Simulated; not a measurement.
## Run report: RuP$_{2}$, single-point calculation

System: RuP$_{2}$ (Pnnm, 6 atoms in the cell).
Method: DFT, PBE, plane waves, PAW, no spin polarisation.

The structure derives from an entry of the Crystallography Open Database. Figures and captions count atoms from 1; the log counts them from 0 in places.

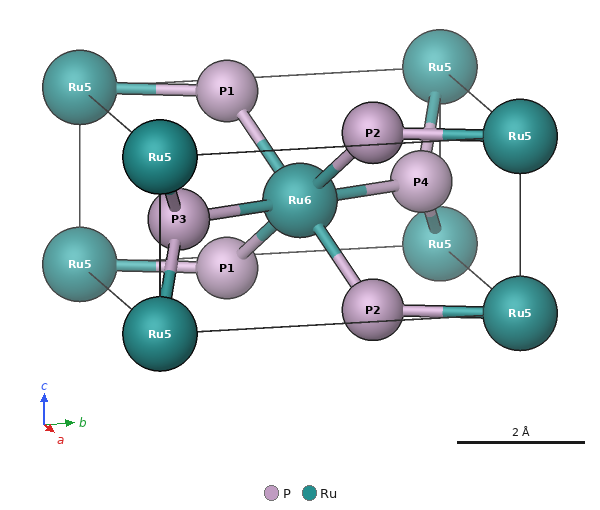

Figure 1. The structure as given in the input (ball-and-stick view of the cell of the calculation, seen slightly off an axis; atoms are numbered from 1 in the order of the input). An atom can appear more than once, as a periodic image. Near neighbours in the periodic cell (some may lie outside the picture): P has 1 P at 2.23 Å and 3 Ru at 2.34 to 2.37 Å; Ru has 6 P at 2.34 to 2.37 Å.

**Results in brief**

```csv
quantity,value
outcome,converged
space group (tolerance 0.01 Å),Pnnm (58)
electrons treated,52
free energy,−14780.2387 eV
Fermi energy,14.142 eV
pressure,3.03 GPa
largest force (length of the vector),0.025 eV/Å
hardware,"4 threads of Arm Neoverse V1, 24 GiB of memory available, shared host"
wall time,1.3 s (CPU time 4.8 s)
peak memory,0.33 GiB
```

**Remarks**

Settings chosen away from the usual ones: basis.ecutwfc = "250 eV". These settings are looser than, or depart from, a standard set-up, so the numbers are not reference values for this system. Warnings of the run: the cutoff is below the recommended one.

**Input**
```yaml
crystal:
  lattice:
    - [5.112886104143, -2.673488799541e-33, 2.005116599656e-33]
    - [-3.078203455711e-33, 5.88771897251, 2.567477124611e-19]
    - [1.124995455414e-33, 1.251119422362e-19, 2.87499983407]
  atoms:
    - { symbol: P, position: [0.1618078397829, 0.3724702840212, -2.616852572782e-20] }
    - { symbol: P, position: [0.8381921602171, 0.6275297159788, 2.616852572782e-20] }
    - { symbol: P, position: [0.6618078397829, 0.1275297159788, 0.5] }
    - { symbol: P, position: [0.3381921602171, 0.8724702840212, 0.5] }
    - { symbol: Ru, position: [-5.796839969682e-70, 6.134272866138e-21, -8.156630584998e-56] }
    - { symbol: Ru, position: [0.5, 0.5, 0.5] }
basis:
  ecutwfc: "250 eV"
  ecutrho_ratio: 4
kpoints:
  mp_grid: { grid: [6, 4, 8] }
hamiltonian:
  xc: pbe
scf:
  occupations: { method: gaussian, width: 0.05 }
output:
  forces: true
  stress: true
```

Command:
```bash
dft run input.yaml --threads 4 --pin off --max-ram 8192MiB --backend cpu --events-out ev --progress --plain --runs-dir out
```

**What the program printed**
```
Warning: basis.ecutwfc = 250 eV is below the records' recommended 420 eV, and the density's cutoff is lower with it unless basis.ecutrho_ratio is high enough to keep the records' density cutoff: compare with a run at a higher cutoff
Warning: basis.ecutrho_ratio = 4 (ecutrho = 1000 eV) is below the records' recommended 1680 eV
Engine: dft, aarch64-unknown-linux-gnu
Pseudopotentials: kind: paw
Pseudopotential: P, paw, valence charge 5, recommended cutoff 420 eV (normal), P.paw
Pseudopotential: Ru, paw, valence charge 16, recommended cutoff 420 eV (normal), Ru.paw
Functional definition: PBE
  parameter kappa = 0.804
  parameter beta = 0.06672455060314922
  exchange = pbe_x(kappa = kappa, mu = beta*pi^2/3)
  correlation = pbe_c(beta = beta)
Crystal: 6 atoms, lattice volume = 86.547 Å³
Basis set: ecut = 250 eV, 777 PW (Γ), exchange–correlation on 54×64×30 points (8 copies of the dense FFT grid, shifted against one another)
Bands: 32, of which v1, the nominal top of the filled ones, is band 26 counted from 1 (25 counted from 0)
Symmetry: 8 space group operations
Space group: Pnnm (ITA 58), of the structure as read, at distance tolerance 4.4e-5 Å
k-points: 60 of 192
Non-local potential: P, projectors of the file, l = 0: 2, l = 1: 2, l = 2: 2
Non-local potential: Ru, projectors of the file, l = 0: 3, l = 1: 2, l = 2: 2, l = 3: 1
PAW form: soft (Blöchl's): semilocal exchange-correlation on the pseudo side does not see the compensation charge
PAW one-centre angular grid: P, 110 points (default); XC on 64 Gauss nodes
PAW one-centre angular grid: Ru, 590 points (default); XC on 64 Gauss nodes
Initial density: superposition of atomic densities (neutral atoms: chi_scale 0, normalization atom), corrected by the library's trained network
Initial wavefunctions: pseudopotential atomic-orbital guess
Functional: x = pbe(κ = 0.804, μ = 0.2195149727645171), c = pbe(β = 0.06672455060314922)
SCF iter   1: F=—  HF=-14780.282971 eV  |F-HF|=—  |Δ(HF+E_count)|=         —  Δρ=2.51e-2  dr2=2.06e-1  ethr=1.77e-3  ⟨swp⟩=7.3  Hψ=8852  notcnv=0
preconditioner: auto → Resta (q_TF=auto, 2.506 Å⁻¹)  ε∞=10.6  [insulator: Δε(μ)=0.559 eV  Ē_g=7.727 eV  σ=0.050 eV  W_gap=1.00  n_scr=22 (ndim 8)  ℏωp=23.9 eV  f_vac=0.000  D(μ)=0.00/eV (n_scr^D=0)  ε∞_Penn≈10.6]
SCF iter   2: F=—  HF=-14780.240290 eV  |F-HF|=—  |Δ(HF+E_count)|=   4.27e-2  Δρ=1.14e-2  dr2=2.93e-2  ethr=3.96e-4  ⟨swp⟩=3.0  Hψ=4159  notcnv=0  defer=101
SCF iter   3: F=—  HF=-14780.238636 eV  |F-HF|=—  |Δ(HF+E_count)|=   1.65e-3  Δρ=2.51e-3  dr2=3.87e-3  ethr=5.63e-5  ⟨swp⟩=2.0  Hψ=3621  notcnv=0  defer=43
automatic band count: iteration 3 solves 31 bands in place of 32: the levels show a gap, and the empty bands left out lie too high to hold charge; the band table lists the bands solved (type scf.n_extra_bands for more)
SCF iter   4: F=—  HF=-14780.238626 eV  |F-HF|=—  |Δ(HF+E_count)|=   9.51e-6  Δρ=2.45e-4  dr2=1.62e-5  ethr=7.44e-6  ⟨swp⟩=2.1  Hψ=2504  notcnv=0  defer=43
SCF iter   5: F=—  HF=-14780.238747 eV  |F-HF|=—  |Δ(HF+E_count)|=   1.21e-4  Δρ=4.11e-5  dr2=8.13e-7  ethr=3.12e-8  ⟨swp⟩=2.3  Hψ=3178  notcnv=0  defer=43
SCF iter   6: F=-14780.238747 eV  HF=-14780.238747 eV  |F-HF|=4.84e-9  |Δ(HF+E_count)|=   2.70e-7  Δρ=5.22e-6  dr2=2.24e-8  ethr=1.92e-10  ⟨swp⟩=4.0  Hψ=6314  notcnv=0
SCF 1 converged in 6 iterations: F = -14780.238747 eV  dr2 = 2.24e-8
  greatest PAW one-centre occupation: 1.011 electrons in one spin orbital (limit 2), on the Ru atom at site 5 (counted from 0), in its partial waves of l = 0
```

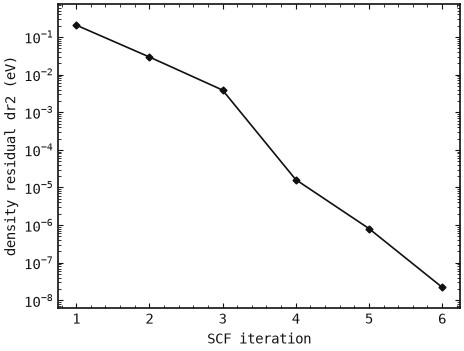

Figure 2. Convergence of the self-consistent field: density residual dr2 against the SCF iteration. The residual falls at every step.

```
SCF converged after 6 iterations
Free energy (F): -14780.238747 eV
Harris-Foulkes:  -14780.238747 eV  (|F-HF|=4.84e-9)
Internal energy: -14780.238747 eV  (E = F + TS)
E sigma→0 (E₀):  -14780.238747 eV
Fermi energy:    14.141935 eV
--- Per-component energies (eV) ---
  E_band       = -246.629074
  E_kinetic    = 1332.988210
  E_local      = -4195.355919  (includes V_loc(G=0)·N_el)
  E_nonlocal   = 801.253829
  E_hartree    = 1508.226971
  E_xc         = -635.633724
  E_vxc        = -733.186074  (∫ρ·V_xc dr)
  E_paw        = -9194.491006  (= ΣΔE_a)
  E_vpaw       = -468.778545  (= ΣTr[D̂ρ^β])
  E_aug_tail   = -0.002292  (compensation charges beyond the density's cutoff)
  E_ewald      = -4397.224817
  E_smearing   = -0.000000  (= −TS)
  E_closure    = -0.000000  (closes the sum)
  Σ components = -14780.238747   (vs F -14780.238747, Δ=0.00e0)
--- Forces (eV/Å), atoms counted from 1 ---
  atom   1  P     -0.02444964     0.00438665    -0.00000000
  atom   2  P      0.02444964    -0.00438665     0.00000000
  atom   3  P     -0.02444964    -0.00438665    -0.00000000
  atom   4  P      0.02444964     0.00438665     0.00000000
  atom   5  Ru    -0.00000000     0.00000000    -0.00000000
  atom   6  Ru     0.00000000     0.00000000     0.00000000
  max |Σ_I F_I| component: 6.94e-18 eV/Å
--- Stress (GPa, compression-positive) ---
        3.162344      -0.000000       0.000000
       -0.000000       2.527656      -0.000000
        0.000000      -0.000000       3.402654
  P = ⅓ Tr σ = 3.0309 GPa (30.309 kbar)
```
